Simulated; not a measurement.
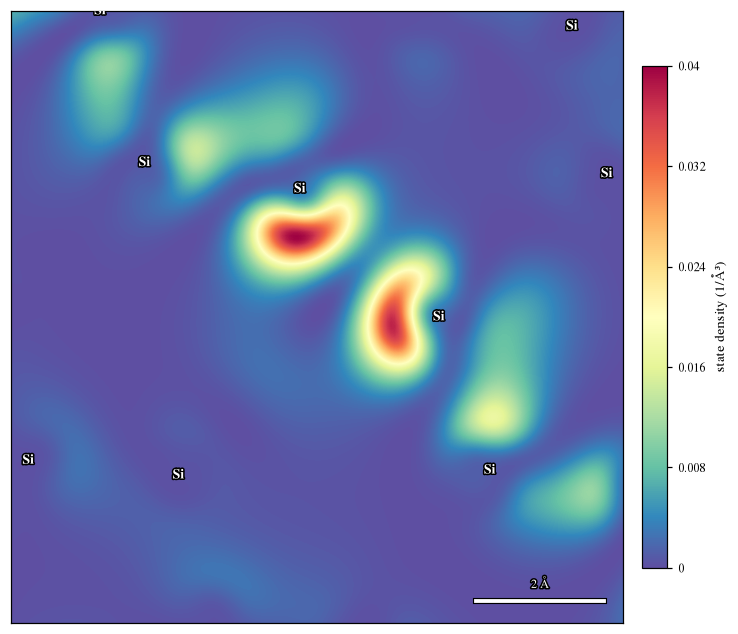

*A silicon vacancy in Si (64-site supercell, relaxed). Density of the Kohn–Sham states between +0.13 and +0.33 eV from the Fermi level (set midway between the highest filled and lowest empty level), scaled to one electron: a map on a plane through the defect site (centre) and two of its neighbours; periodic copies of the defect may show near the edges.*

Host space group I4/mmm; k mesh 1×1×1 (Γ alone, too coarse to place levels well against the band edges), Gaussian smearing of 0.05 eV; spin-polarised. The host cell comes from a database of computed structures, not from a measurement. The defect started at one place with small seeded moments; other sites and spin states weren't tried.

All numbers below come from an electronic-structure code, DFT PBE, scalar-relativistic, plane waves, PAW.

In a PAW calculation such maps are meaningful between the atoms, not at the nuclei.

Describe this state.

The summed density of these states is partly localised: about 55 % of it stands above the even share that like atoms far from the site hold, and about 40 % lies on the four atoms within 2.4 Å of the site, out of 63. The largest shares are on one Si atom 1.9 Å from the site (10 %), one Si atom 2.0 Å from the site (10 %) and two Si atoms 2.4 Å from the site (15 % together).
Shares are sums over atomic cells sized by the Bader volumes.
Projected on a minimal set of atomic orbitals, a measure other than the cells, its character is Si 3p (80 %) and Si 3s (20 %).
The window holds 4 spin-orbitals, empty.
The perfect supercell's gap on this k mesh is 1.3 eV (semilocal functionals narrow gaps, and a coarse mesh can miss the band edges).

Run times: 12 s (state densities), 5.8 s (perfect supercell) and 6.6 min (neutral defect), on 4 threads of Intel(R) Xeon(R) Platinum 8259CL CPU @ 2.50GHz (Skylake/Cascade Lake), with other jobs on the host.
